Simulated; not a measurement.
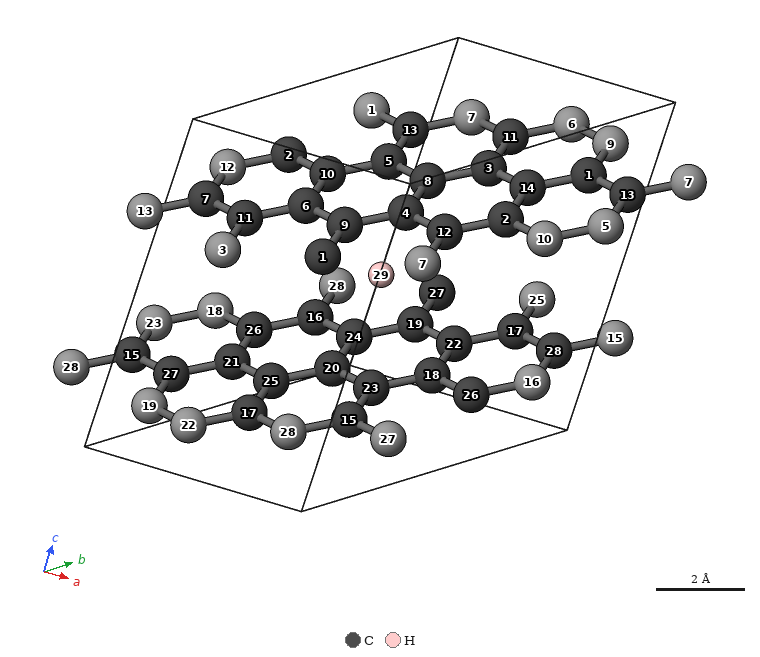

Figure 1. The input geometry (ball-and-stick view of the cell of the calculation, seen at an oblique angle; neighbours outside the cell are drawn fainter; atoms are numbered from 1 in the order of the input).

Geometry relaxation of C28H (part 1 of 2)

- system: C28H (defect cell, 29 atoms in the cell)
- method: DFT PBE, scalar-relativistic, plane waves, PAW, no spin polarisation

The structure derives from a Materials Project entry. It belongs to a series of runs on one base structure; here: H interstitial, charge +0, atoms relaxed. Figures and captions count atoms from 1; the log counts them from 0 in places.

Log
```
Engine: dft, x86_64-unknown-linux-gnu
Pseudopotentials: kind: paw
Pseudopotential: C, paw, valence charge 4, recommended cutoff 420 eV (normal), C.paw
Pseudopotential: H, paw, valence charge 1, recommended cutoff 420 eV (normal), H.paw
Functional definition: PBE
  parameter kappa = 0.804
  parameter beta = 0.06672455060314922
  exchange = pbe_x(kappa = kappa, mu = beta*pi^2/3)
  correlation = pbe_c(beta = beta)
Crystal: 29 atoms, lattice volume = 316.275 Å³
Basis set: ecut = 420 eV, 6125 PW (Γ), exchange–correlation on 90×90×128 points (8 copies of the dense FFT grid, shifted against one another)
Bands: 86, of which v1, the nominal top of the filled ones, is band 57 counted from 1 (56 counted from 0)
Symmetry: 1 space group operations
Space group: P1 (ITA 1), of the structure as read, at distance tolerance 6.8e-5 Å
k-points: 36 of 64 (time reversal used)
Non-local potential: C, projectors of the file, l = 0: 2, l = 1: 2, l = 2: 1
Non-local potential: H, projectors of the file, l = 0: 2, l = 1: 1
PAW form: soft (Blöchl's): semilocal exchange-correlation on the pseudo side does not see the compensation charge
PAW one-centre angular grid: C, 110 points (default); XC on 64 Gauss nodes
PAW one-centre angular grid: H, 110 points (default); XC on 64 Gauss nodes
Initial density: superposition of atomic densities (neutral atoms: chi_scale 0, normalization atom), corrected by the library's trained network
Initial wavefunctions: pseudopotential atomic-orbital guess
Functional: x = pbe(κ = 0.804, μ = 0.2195149727645171), c = pbe(β = 0.06672455060314922)
SCF iter   1: F=—  HF=-7039.260612 eV  |F-HF|=—  |Δ(HF+E_count)|=         —  Δρ=7.40e-3  dr2=5.11e-1  ethr=1.77e-3  ⟨swp⟩=12.7  Hψ=20061  notcnv=0  defer=249
preconditioner: auto → LDOS  [metal: Δε(μ)=0.045 eV  Ē_g=15.149 eV  σ=0.100 eV  W_gap=0.25  n_scr=72 (ndim 8)  ℏωp=22.2 eV  f_vac=0.211  D(μ)=7.82/eV (n_scr^D=52)  β→1.0]
SCF iter   2: F=—  HF=-7039.194931 eV  |F-HF|=—  |Δ(HF+E_count)|=   6.57e-2  Δρ=6.44e-3  dr2=2.36e-1  ethr=4.52e-4  ⟨swp⟩=2.0  Hψ=4937  notcnv=0  defer=786
SCF iter   3: F=—  HF=-7039.185647 eV  |F-HF|=—  |Δ(HF+E_count)|=   9.28e-3  Δρ=5.15e-3  dr2=1.84e-1  ethr=2.09e-4  ⟨swp⟩=2.0  Hψ=3867  notcnv=0  defer=786
SCF iter   4: F=—  HF=-7039.168203 eV  |F-HF|=—  |Δ(HF+E_count)|=   1.74e-2  Δρ=4.56e-3  dr2=1.28e-1  ethr=1.63e-4  ⟨swp⟩=1.6  Hψ=2331  notcnv=0  defer=786
SCF iter   5: F=—  HF=-7039.148024 eV  |F-HF|=—  |Δ(HF+E_count)|=   2.02e-2  Δρ=3.40e-3  dr2=5.24e-2  ethr=1.14e-4  ⟨swp⟩=2.4  Hψ=3763  notcnv=0  defer=786
SCF iter   6: F=—  HF=-7039.135946 eV  |F-HF|=—  |Δ(HF+E_count)|=   1.21e-2  Δρ=1.76e-3  dr2=1.21e-2  ethr=4.63e-5  ⟨swp⟩=2.8  Hψ=4487  notcnv=0  defer=786
SCF iter   7: F=—  HF=-7039.136743 eV  |F-HF|=—  |Δ(HF+E_count)|=   7.96e-4  Δρ=4.16e-4  dr2=4.76e-4  ethr=1.07e-5  ⟨swp⟩=2.0  Hψ=3367  notcnv=0  defer=786
SCF iter   8: F=—  HF=-7039.136904 eV  |F-HF|=—  |Δ(HF+E_count)|=   1.62e-4  Δρ=1.58e-4  dr2=8.29e-5  ethr=4.22e-7  ⟨swp⟩=2.0  Hψ=4472  notcnv=0  defer=774
SCF iter   9: F=-7039.136944 eV  HF=-7039.136944 eV  |F-HF|=4.98e-7  |Δ(HF+E_count)|=   4.01e-5  Δρ=5.26e-5  dr2=9.40e-6  ethr=8.85e-9  ⟨swp⟩=23.3  Hψ=33659  notcnv=0
SCF 1 converged in 9 iterations: F = -7039.136944 eV  dr2 = 9.40e-6
  greatest PAW one-centre occupation: 0.673 electrons in one spin orbital (limit 2), on the C atom at site 18 (counted from 0), in its partial waves of l = 0
relax step   1: F+E_penalty+E_count = -7039.13694390 eV  Δ(F+E_penalty+E_count) = +0.000e0 eV  max|allowed force component| = 1.434e-1 eV/Å  Δτ_max = 0.0000 Å  (9 SCF iters, dr2 threshold 1.00e-5 eV, accepted)
Initial density: handed on by an earlier stage of this run
Initial wavefunctions: those handed on with the density
iter 1 solved again at ethr=8.58e-4 eV; its pass at ethr=3.10e-3 eV (dr2=9.70e-1 eV) is discarded
SCF iter   1: F=—  HF=-7039.432539 eV  |F-HF|=—  |Δ(HF+E_count)|=         —  Δρ=1.93e-2  dr2=9.64e-1  ethr=8.58e-4  ⟨swp⟩=1.0  Hψ=11278  notcnv=0  defer=786
preconditioner: auto → LDOS  [metal: Δε(μ)=0.021 eV  Ē_g=15.098 eV  σ=0.100 eV  W_gap=0.12  n_scr=72 (ndim 8)  ℏωp=22.2 eV  f_vac=0.214  D(μ)=9.05/eV (n_scr^D=66)  β→1.0]
SCF iter   2: F=—  HF=-7039.410384 eV  |F-HF|=—  |Δ(HF+E_count)|=   2.22e-2  Δρ=1.05e-2  dr2=9.47e-1  ethr=8.53e-4  ⟨swp⟩=4.0  Hψ=6337  notcnv=0  defer=786
SCF iter   3: F=—  HF=-7039.154100 eV  |F-HF|=—  |Δ(HF+E_count)|=   2.56e-1  Δρ=1.33e-3  dr2=3.56e-3  ethr=8.38e-4  ⟨swp⟩=2.0  Hψ=3911  notcnv=0  defer=786
SCF iter   4: F=—  HF=-7039.153570 eV  |F-HF|=—  |Δ(HF+E_count)|=   5.31e-4  Δρ=3.74e-4  dr2=9.06e-4  ethr=3.15e-6  ⟨swp⟩=2.0  Hψ=4892  notcnv=0  defer=786
SCF iter   5: F=—  HF=-7039.153337 eV  |F-HF|=—  |Δ(HF+E_count)|=   2.32e-4  Δρ=2.87e-4  dr2=5.25e-4  ethr=8.02e-7  ⟨swp⟩=2.2  Hψ=4306  notcnv=0  defer=786
SCF iter   6: F=—  HF=-7039.153326 eV  |F-HF|=—  |Δ(HF+E_count)|=   1.18e-5  Δρ=2.33e-4  dr2=3.10e-4  ethr=4.64e-7  ⟨swp⟩=1.7  Hψ=2336  notcnv=0  defer=786
SCF iter   7: F=—  HF=-7039.153297 eV  |F-HF|=—  |Δ(HF+E_count)|=   2.89e-5  Δρ=1.64e-4  dr2=1.34e-4  ethr=2.74e-7  ⟨swp⟩=2.2  Hψ=3051  notcnv=0  defer=786
SCF iter   8: F=—  HF=-7039.153279 eV  |F-HF|=—  |Δ(HF+E_count)|=   1.72e-5  Δρ=7.08e-5  dr2=2.20e-5  ethr=1.18e-7  ⟨swp⟩=2.2  Hψ=3597  notcnv=0  defer=786
SCF iter   9: F=—  HF=-7039.153281 eV  |F-HF|=—  |Δ(HF+E_count)|=   1.42e-6  Δρ=3.06e-5  dr2=3.44e-6  ethr=1.95e-8  ⟨swp⟩=2.0  Hψ=3728  notcnv=0  defer=786
SCF iter  10: F=-7039.153281 eV  HF=-7039.153281 eV  |F-HF|=4.07e-8  |Δ(HF+E_count)|=   9.49e-8  Δρ=9.07e-6  dr2=3.02e-7  ethr=1.14e-9  ⟨swp⟩=18.6  Hψ=26846  notcnv=0
SCF 2 converged in 10 iterations: F = -7039.153281 eV  dr2 = 3.02e-7
relax step   2: F+E_penalty+E_count = -7039.15328098 eV  Δ(F+E_penalty+E_count) = -1.634e-2 eV  max|allowed force component| = 5.378e-2 eV/Å  Δτ_max = 0.0605 Å  (10 SCF iters, dr2 threshold 1.28e-6 eV, accepted)
[... from here on the SCF iterations and repeated set-up lines of each step are left out, up to the last step ...]
SCF 3 converged in 12 iterations: F = -7039.178649 eV  dr2 = 4.84e-8
relax step   3: F+E_penalty+E_count = -7039.17864889 eV  Δ(F+E_penalty+E_count) = -2.537e-2 eV  max|allowed force component| = 1.169e-1 eV/Å  Δτ_max = 0.1933 Å  (12 SCF iters, accepted)
SCF 4 converged in 10 iterations: F = -7039.210547 eV  dr2 = 1.05e-6
relax step   4: F+E_penalty+E_count = -7039.21054707 eV  Δ(F+E_penalty+E_count) = -3.190e-2 eV  max|allowed force component| = 1.469e-1 eV/Å  Δτ_max = 0.1933 Å  (10 SCF iters, dr2 threshold 1.92e-6 eV, accepted)
SCF 5 converged in 9 iterations: F = -7039.245370 eV  dr2 = 3.88e-6
relax step   5: F+E_penalty+E_count = -7039.24536974 eV  Δ(F+E_penalty+E_count) = -3.482e-2 eV  max|allowed force component| = 1.424e-1 eV/Å  Δτ_max = 0.1949 Å  (9 SCF iters, dr2 threshold 2.16e-5 eV, accepted)
SCF 6 converged in 9 iterations: F = -7039.278315 eV  dr2 = 5.85e-6
relax step   6: F+E_penalty+E_count = -7039.27831484 eV  Δ(F+E_penalty+E_count) = -3.295e-2 eV  max|allowed force component| = 1.166e-1 eV/Å  Δτ_max = 0.1930 Å  (9 SCF iters, dr2 threshold 1.91e-5 eV, accepted)
SCF 7 converged in 10 iterations: F = -7039.305889 eV  dr2 = 1.04e-6
relax step   7: F+E_penalty+E_count = -7039.30588864 eV  Δ(F+E_penalty+E_count) = -2.757e-2 eV  max|allowed force component| = 7.891e-2 eV/Å  Δτ_max = 0.1950 Å  (10 SCF iters, dr2 threshold 9.13e-6 eV, accepted)
SCF 8 converged in 10 iterations: F = -7039.331550 eV  dr2 = 1.72e-6
relax step   8: F+E_penalty+E_count = -7039.33155049 eV  Δ(F+E_penalty+E_count) = -2.566e-2 eV  max|allowed force component| = 1.867e-1 eV/Å  Δτ_max = 0.1907 Å  (10 SCF iters, dr2 threshold 2.85e-6 eV, accepted)
SCF 9 converged in 11 iterations: F = -7039.409306 eV  dr2 = 1.00e-5
relax step   9: F+E_penalty+E_count = -7039.40930609 eV  Δ(F+E_penalty+E_count) = -7.776e-2 eV  max|allowed force component| = 8.813e-1 eV/Å  Δτ_max = 0.1961 Å  (11 SCF iters, dr2 threshold 1.59e-5 eV, accepted)
SCF 10 converged in 11 iterations: F = -7039.720801 eV  dr2 = 2.02e-5
relax step  10: F+E_penalty+E_count = -7039.72080125 eV  Δ(F+E_penalty+E_count) = -3.115e-1 eV  max|allowed force component| = 2.246e0 eV/Å  Δτ_max = 0.1948 Å  (11 SCF iters, dr2 threshold 1.00e-4 eV, accepted)
SCF 11 converged in 10 iterations: F = -7040.507912 eV  dr2 = 2.96e-5
relax step  11: F+E_penalty+E_count = -7040.50791244 eV  Δ(F+E_penalty+E_count) = -7.871e-1 eV  max|allowed force component| = 2.407e0 eV/Å  Δτ_max = 0.1981 Å  (10 SCF iters, dr2 threshold 1.00e-4 eV, accepted)
SCF 12 converged in 13 iterations: F = -7039.861877 eV  dr2 = 1.63e-5
relax step  12: F+E_penalty+E_count = -7039.86187747 eV  Δ(F+E_penalty+E_count) = +6.460e-1 eV  max|allowed force component| = 1.115e1 eV/Å  Δτ_max = 0.1964 Å  (13 SCF iters, dr2 threshold 1.00e-4 eV, rejected (line search))
SCF 13 converged in 17 iterations: F = -7040.726493 eV  dr2 = 8.71e-8
relax step  13: F+E_penalty+E_count = -7040.72649349 eV  Δ(F+E_penalty+E_count) = -2.186e-1 eV  max|allowed force component| = 1.219e0 eV/Å  Δτ_max = 0.0934 Å  (17 SCF iters, accepted)
SCF 14 converged in 9 iterations: F = -7040.752635 eV  dr2 = 1.48e-5
relax step  14: F+E_penalty+E_count = -7040.75263513 eV  Δ(F+E_penalty+E_count) = -2.614e-2 eV  max|allowed force component| = 9.554e-1 eV/Å  Δτ_max = 0.0826 Å  (9 SCF iters, dr2 threshold 1.00e-4 eV, accepted)
SCF 15 converged in 8 iterations: F = -7040.768544 eV  dr2 = 2.51e-5
relax step  15: F+E_penalty+E_count = -7040.76854389 eV  Δ(F+E_penalty+E_count) = -1.591e-2 eV  max|allowed force component| = 6.594e-2 eV/Å  Δτ_max = 0.0244 Å  (8 SCF iters, dr2 threshold 1.00e-4 eV, accepted)
SCF 16 converged in 12 iterations: F = -7040.768935 eV  dr2 = 5.74e-8
relax step  16: F+E_penalty+E_count = -7040.76893542 eV  Δ(F+E_penalty+E_count) = -3.915e-4 eV  max|allowed force component| = 2.976e-2 eV/Å  Δτ_max = 0.0112 Å  (12 SCF iters, accepted)
SCF iter   1: F=—  HF=-7040.770277 eV  |F-HF|=—  |Δ(HF+E_count)|=         —  Δρ=1.16e-3  dr2=3.59e-3  ethr=3.28e-5  ⟨swp⟩=2.1  Hψ=5671  notcnv=0  defer=685
preconditioner: auto → LDOS  [insulator: Δε(μ)=0.116 eV  Ē_g=15.181 eV  σ=0.100 eV  W_gap=0.58  n_scr=72 (ndim 8)  ℏωp=22.2 eV  f_vac=0.230  D(μ)=7.17/eV (n_scr^D=34)  ε∞_Penn≈3.1  β→1.0]
SCF iter   2: F=—  HF=-7040.770332 eV  |F-HF|=—  |Δ(HF+E_count)|=   5.52e-5  Δρ=6.59e-4  dr2=3.65e-3  ethr=3.18e-6  ⟨swp⟩=2.0  Hψ=5138  notcnv=0  defer=707
SCF iter   3: F=—  HF=-7040.769322 eV  |F-HF|=—  |Δ(HF+E_count)|=   1.01e-3  Δρ=1.43e-4  dr2=1.55e-4  ethr=3.18e-6  ⟨swp⟩=2.0  Hψ=3563  notcnv=0  defer=707
SCF iter   4: F=—  HF=-7040.769277 eV  |F-HF|=—  |Δ(HF+E_count)|=   4.56e-5  Δρ=8.54e-5  dr2=3.15e-5  ethr=1.37e-7  ⟨swp⟩=2.0  Hψ=4130  notcnv=0  defer=707
SCF iter   5: F=—  HF=-7040.769069 eV  |F-HF|=—  |Δ(HF+E_count)|=   2.07e-4  Δρ=6.90e-5  dr2=1.93e-5  ethr=2.79e-8  ⟨swp⟩=2.0  Hψ=3934  notcnv=0  defer=707
SCF iter   6: F=—  HF=-7040.769067 eV  |F-HF|=—  |Δ(HF+E_count)|=   2.20e-6  Δρ=5.16e-5  dr2=1.04e-5  ethr=1.71e-8  ⟨swp⟩=2.0  Hψ=3504  notcnv=0  defer=707
SCF iter   7: F=—  HF=-7040.769065 eV  |F-HF|=—  |Δ(HF+E_count)|=   1.98e-6  Δρ=2.76e-5  dr2=3.43e-6  ethr=9.17e-9  ⟨swp⟩=2.0  Hψ=3267  notcnv=0  defer=707
SCF iter   8: F=—  HF=-7040.769064 eV  |F-HF|=—  |Δ(HF+E_count)|=   7.79e-7  Δρ=1.46e-5  dr2=1.16e-6  ethr=3.04e-9  ⟨swp⟩=2.0  Hψ=3822  notcnv=0  defer=707
SCF iter   9: F=—  HF=-7040.769064 eV  |F-HF|=—  |Δ(HF+E_count)|=   3.00e-7  Δρ=6.39e-6  dr2=1.43e-7  ethr=1.03e-9  ⟨swp⟩=2.0  Hψ=3932  notcnv=0  defer=707
SCF iter  10: F=-7040.769064 eV  HF=-7040.769064 eV  |F-HF|=3.65e-8  |Δ(HF+E_count)|=   5.46e-9  Δρ=3.67e-6  dr2=5.39e-8  ethr=8.85e-11  ⟨swp⟩=14.2  Hψ=22697  notcnv=0
SCF 17 converged in 10 iterations: F = -7040.769064 eV  dr2 = 5.39e-8
relax step  17: F+E_penalty+E_count = -7040.76906399 eV  Δ(F+E_penalty+E_count) = -1.286e-4 eV  max|allowed force component| = 1.950e-3 eV/Å  Δτ_max = 0.0063 Å  (10 SCF iters, accepted)
```

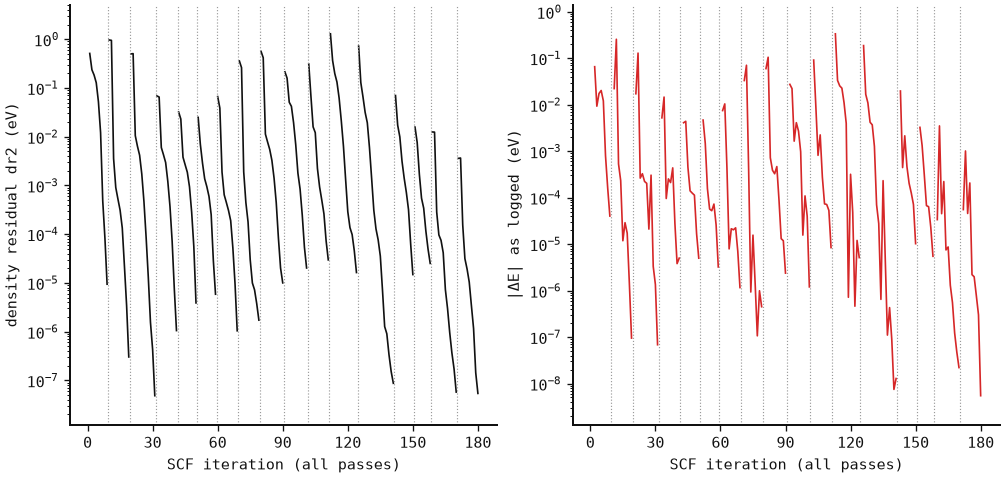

Figure 2. Convergence of the self-consistent field: density residual dr2 and size of the energy change against the SCF iteration. The dotted lines part the SCF passes of the relaxation: geometry steps, rejected trials and re-solves on a re-selected basis. The 17 passes take 8 to 17 iterations each, 180 in all.

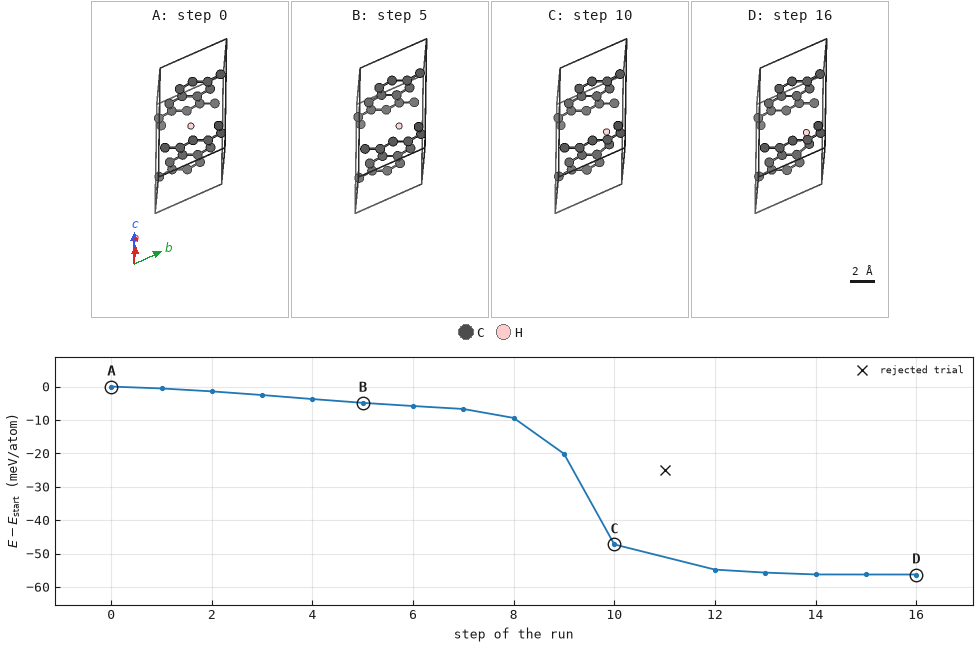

Figure 3. Frames of the relaxation (ball-and-stick view of the cell of the calculation (origin shifted), seen at an oblique angle) above the curves, on which the letters mark them (the first geometry is step 0 here and step 1 in the log).

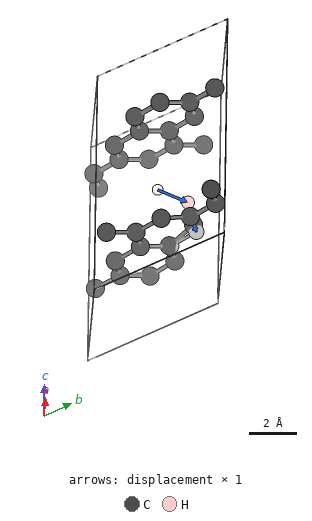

Figure 4. Start (faint) and end (solid) with the displacements as blue arrows, at true length (ball-and-stick view of the cell of the calculation (origin shifted), seen at an oblique angle). After 16 geometry steps the energy has fallen by 56.3 meV per atom. The largest force component goes from 0.14 to 0.0019 eV/Å. The line search rejected the trial step at point 11 (counted from 0) and went back. H29 moves most: 1.45 Å. Largest moves by element: H 1.45 Å, C 0.35 Å. The cell stays as it was. Distances before and after: C19–H29 2.510 → 1.130 Å, C19–C22 1.424 → 1.491 Å, C15–C27 1.424 → 1.407 Å, C15–C28 1.424 → 1.435 Å. New bonds form: C19–H29 (2.51 → 1.13 Å). Among the angles that change: C22–C19–C24 120.0° → 115.8°. (Atoms are counted from 1 in the order of the input.)

```
SCF converged after 10 iterations
Free energy (F): -7040.769064 eV
Harris-Foulkes:  -7040.769064 eV  (|F-HF|=3.65e-8)
Internal energy: -7040.733076 eV  (E = F + TS)
E sigma→0 (E₀):  -7040.751070 eV
Entropy (-TS):   -0.035988 eV (-1.241 meV/atom)
Fermi energy:    4.859027 eV
--- Per-component energies (eV) ---
  E_band       = -505.565826
  E_kinetic    = 2560.598380
  E_local      = -6361.606896  (includes V_loc(G=0)·N_el)
  E_nonlocal   = 765.675655
  E_hartree    = 2198.165743
  E_xc         = -1352.877872
  E_vxc        = -1675.339840  (∫ρ·V_xc dr)
  E_paw        = -2782.209330  (= ΣΔE_a)
  E_vpaw       = -191.221193  (= ΣTr[D̂ρ^β])
  E_aug_tail   = -0.001079  (compensation charges beyond the density's cutoff)
  E_ewald      = -2068.477678
  E_smearing   = -0.035988  (= −TS)
  E_closure    = -0.000000  (closes the sum)
  Σ components = -7040.769064   (vs F -7040.769064, Δ=0.00e0)
--- Forces (eV/Å), atoms counted from 1 ---
  atom   1  C     -0.00036048     0.00062703     0.00048116
  atom   2  C      0.00016058     0.00009858     0.00014283
  atom   3  C      0.00042392    -0.00025354     0.00014460
  atom   4  C     -0.00030620     0.00036559     0.00018652
  atom   5  C      0.00044053     0.00028528    -0.00099444
  atom   6  C     -0.00007381    -0.00083191     0.00003284
  atom   7  C     -0.00019024    -0.00025753     0.00031114
  atom   8  C      0.00103968     0.00036129     0.00072396
  atom   9  C      0.00017556     0.00059928     0.00013297
  atom  10  C     -0.00024712    -0.00126012     0.00071674
  atom  11  C     -0.00014211     0.00072675     0.00030771
  atom  12  C     -0.00026755     0.00006029     0.00007458
  atom  13  C     -0.00056665     0.00065083     0.00029767
  atom  14  C     -0.00005714    -0.00110835     0.00016742
  atom  15  C      0.00042998    -0.00053869    -0.00074420
  atom  16  C      0.00100250    -0.00056980    -0.00102135
  atom  17  C     -0.00117306     0.00029243    -0.00079049
  atom  18  C     -0.00020700     0.00165905    -0.00041172
  atom  19  C     -0.00174366    -0.00145784     0.00142832
  atom  20  C      0.00047993    -0.00007377    -0.00010741
  atom  21  C     -0.00042422    -0.00060937    -0.00024490
  atom  22  C     -0.00040125    -0.00028443    -0.00083739
  atom  23  C      0.00033112    -0.00194972    -0.00001841
  atom  24  C     -0.00190184     0.00118502    -0.00021333
  atom  25  C      0.00079014     0.00107797    -0.00029301
  atom  26  C      0.00052700     0.00068001     0.00118695
  atom  27  C      0.00120155    -0.00032956     0.00027421
  atom  28  C     -0.00019672     0.00014016     0.00092697
  atom  29  H      0.00122254     0.00071766    -0.00182124
  max |Σ_I F_I| component: 3.87e-5 eV/Å
--- Band table (eV; the first three rows and the last of 36) ---
```

A run of the PBE relaxation behind this (29 atoms in its input) took 9 min on 4 threads of AMD EPYC 7R13 (Zen 3), with a peak memory of 1.4 GiB. The command was `dft run input.yaml --threads 4 --pin off --max-ram 8192MiB --backend cpu --events-out ev --progress --plain --runs-dir out`. The host was shared, so the time is rough. The program was a development build.
